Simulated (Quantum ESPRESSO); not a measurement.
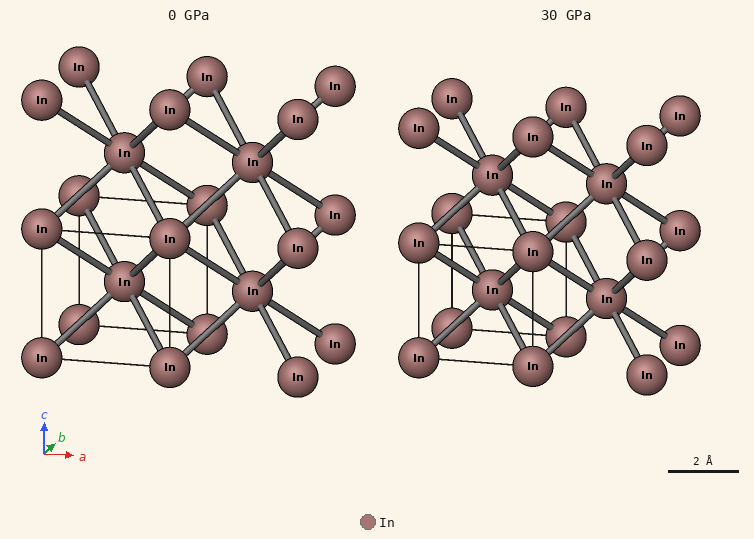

Crystalline In (set up in Im-3m), relaxed (cell and atoms) at several target pressures. The picture shows the first and the last member. The picture is a ball-and-stick view of the conventional cell (2 times the calculation's cell), repeated 2 × 1 × 2 with one cell outlined, seen slightly off an axis. Lengths and directions refer to the drawn axes.

Computed with Quantum ESPRESSO 7.5: PBE, SSSP 1.3 efficiency PBE. Set-up: plane-wave cutoff 857.2 eV; k-point mesh 10 × 10 × 10; occupations fermi-dirac; smearing width 0.05 eV; no spin polarisation.

```csv
pressure (GPa),volume (Å³/atom),a (Å)
0,27.680,3.811
2,26.282,3.746
5,24.784,3.673
10,?,?
20,20.970,3.474
30,19.565,3.395
```

Fill in the missing row.

Murnaghan's form V = V₀(1 + B′P/B₀)^(−1/B′), with V₀ = 27.680 Å³ from the row at zero pressure, fits the other rows with B₀ = 34.6 GPa and B′ = 4.70 (largest miss 0.036 Å³). At 10 GPa it gives 27.680 × (1 + 4.70 × 10/34.6)^(−1/4.70) = 23.061 Å³ per atom. The calculation gives 23.094 Å³/atom (a = 3.588 Å). The estimate is 0.033 Å³/atom too low. From the first member to the last: In–In 3.301 → 2.940 Å.

The whole series:

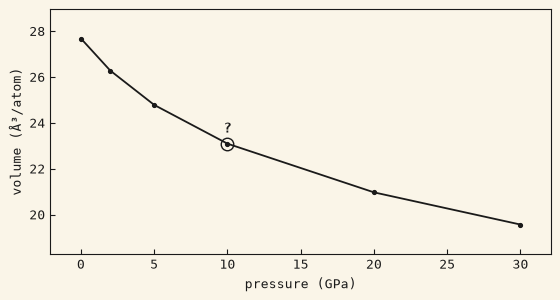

Timing: 6 timed runs behind this (PBE cell relaxation) needed 69 s to 1.7 min of wall time each (median 89 s), on one thread of Arm Neoverse V1. Launch command: `OMP_NUM_THREADS=1 pw.x -in pw.in > pw.out`. The hosts were shared with other jobs.
